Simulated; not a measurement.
A point defect in TiO2. A set of calculations on one system.

Supercell: a = 6.57 Å, b = 8.86 Å, c = 8.86 Å, α = 95.75°, β = 90.00°, γ = 90.00°.

These are results of DFT PBE, scalar-relativistic, plane waves, PAW, not measurements.

Core electrons are frozen (PAW), so the maps are meaningful between the atoms, not at the nuclei.

### 1. The defect

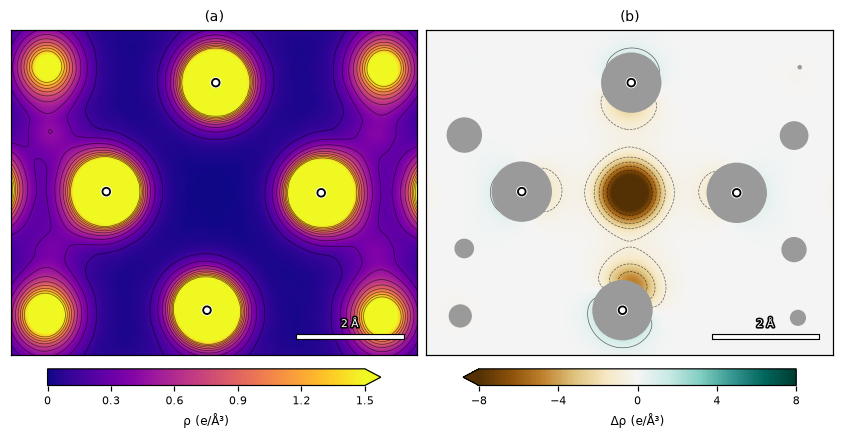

A point defect in TiO2, in a 48-site supercell (relaxed): (a) valence pseudo-density and (b) its difference from the perfect crystal, on a plane through the defect site (centre) and two of its neighbours; periodic copies of the defect may show near the edges. Circles mark nuclei; grey discs cover the cores in (b).

Host space group Imma; k mesh 2×2×2, Gaussian smearing of 0.05 eV; spin-polarised. The host cell comes from a database of computed structures, not from a measurement. Periodic copies of the defect are only 6.6 Å apart, so its states may overlap. The defect started at one place with small seeded moments; other sites and spin states weren't tried.

**Which defect is it: interstitial H, interstitial Li or a titanium vacancy?**

A titanium vacancy: the site holds no atom, and the density that its bonds or shells gave is missing. Counted by group (filled d shells left out), the cell holds 4 valence electrons fewer than the perfect one.

### 2. Spin

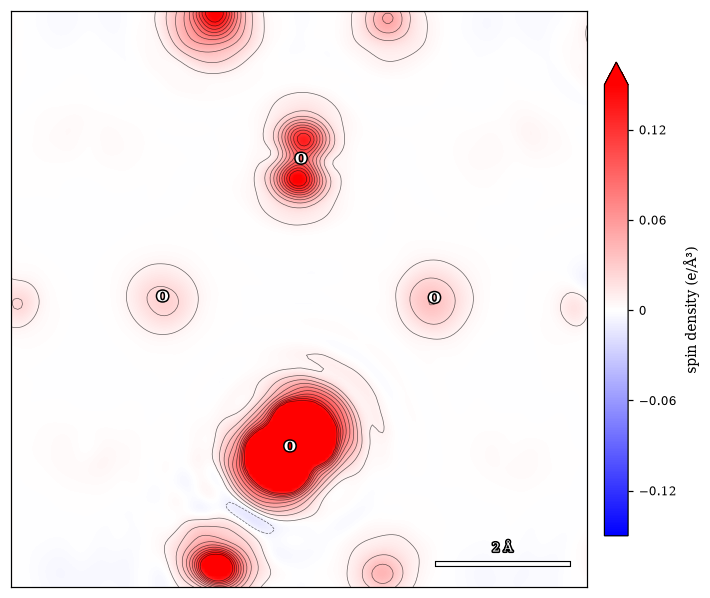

*A titanium vacancy in TiO2 (48-site supercell, relaxed). Spin density (up less down): a map on a plane through the defect site (centre) and two of its neighbours; periodic copies of the defect may show near the edges.*

**What does the spin density show?**

The supercell carries 2.3 μB, not a whole number, so levels are partly filled under the smearing. The unpaired spin is partly localised: about 35 % of it stands above the even share that like atoms far from the site hold, and about 55 % lies on the six atoms within 2.3 Å of the site, out of 47. The largest shares are on two O atoms 2.3 Å from the site (50 % together) and two O atoms 4.6 Å from the site (20 % together). Shares are sums over atomic cells sized by the Bader volumes. The cell has no gap at its Fermi level, so the moment rests on partly filled levels; PBE's spreading of carriers and the small cell can cause this, and an isolated defect may keep a whole moment. Semilocal functionals spread out holes in oxides and halides, where they can trap themselves on one or two anions.

### 3. Changing the charge

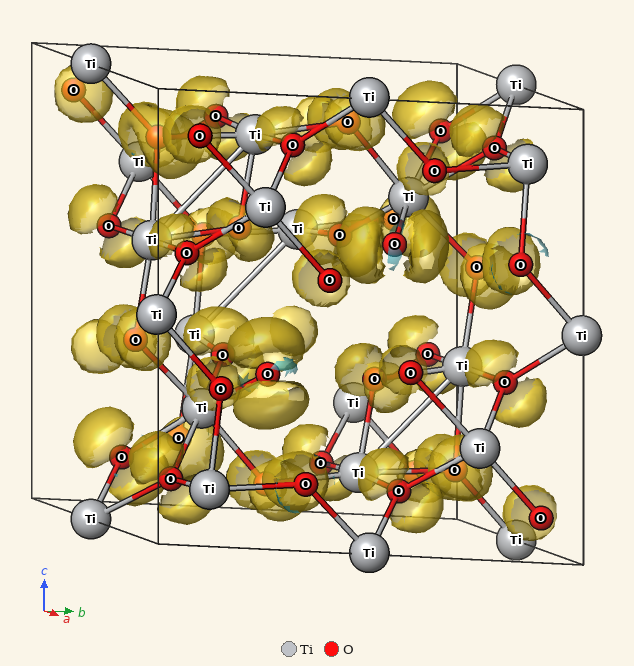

A titanium vacancy in TiO2 (48-site supercell, charge −1 at the neutral defect's positions). Change of density from the neutral defect, for each electron added, positive where density is gained: yellow surfaces at +0.004 and cyan ones at −0.004 1/Å³, in the supercell (defect at the centre) seen slightly off an axis (the regions close to the nuclei are left out). Cores are masked to 1.0 Å (Ti) and 0.6 Å (O).

Host space group Imma; k mesh 2×2×2, Gaussian smearing of 0.05 eV; spin-polarised; the charge is compensated by a uniform background, with no correction for the cell's size. The host cell comes from a database of computed structures, not from a measurement. Periodic copies of the defect are only 6.6 Å apart, so its states may overlap. The defect started at one place with small seeded moments; other sites and spin states weren't tried.

**Does the defect hold the charge?**

The map is the change of the whole density, so it holds the host's screening as well as the carrier: under 10 % of it stands above the even share that like atoms far from the site hold, and about 20 % lies on the six atoms within 2.3 Å of the site, out of 47. Shares are sums over atomic cells sized by the Bader volumes. The moment goes from 2.3 to 2.1 μB; a value that isn't whole means levels partly filled under the smearing. The charged cell has no gap at its Fermi level and the moment changes by less than the charge: the charge is exchanged largely with partly filled bands or levels, so in this small cell it isn't a clean charge state of the defect, whatever the isolated defect does. The neutral cell has no gap at its Fermi level: its highest electrons sit in a partly filled band, so moments needn't be whole; PBE's narrow gaps, its spreading of carriers and the small cell can add to this.

Cost: 4 timed runs behind this (inputs of 47 to 48 atoms) took 28 s to 31 min of wall time each, on 4 threads of Arm Neoverse N1. Launch command: `dft run input.yaml --threads 4 --pin off --max-ram 10240MiB --backend cpu --events-out ev --progress --plain --runs-dir out`. The machines were shared, and the program was a development build.
